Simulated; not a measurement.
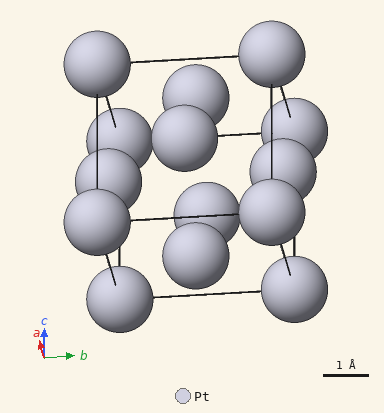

A spheres-only rendering, viewed from a general direction. The wireframe shows the conventional unit cell.

Q: How many atoms make up the cell?

A: 4 (platinum), counting shared atoms by their share.

Q: State the lattice type.

A: Face-centred cubic.

Q: What space-group symmetry does the structure have?

A: Fm-3m (No. 225), with Pt on 4a.

Q: Name the structure type.

A: Face-centred cubic (Cu type).

Provenance: a measured structure from the Crystallography Open Database. Earlier steps of the study, as a rule a relaxation of our own, may have changed the cell and positions, so they can lie some per cent off the listed ones. A calculation with the program used it as input.

A run of the PBE single point behind this (8 atoms in its input) took 27 s of wall time on 2 threads of Intel Xeon at 2.7 GHz, with a peak memory of 0.98 GiB. The host was shared, so the time is rough. The program was a development build.
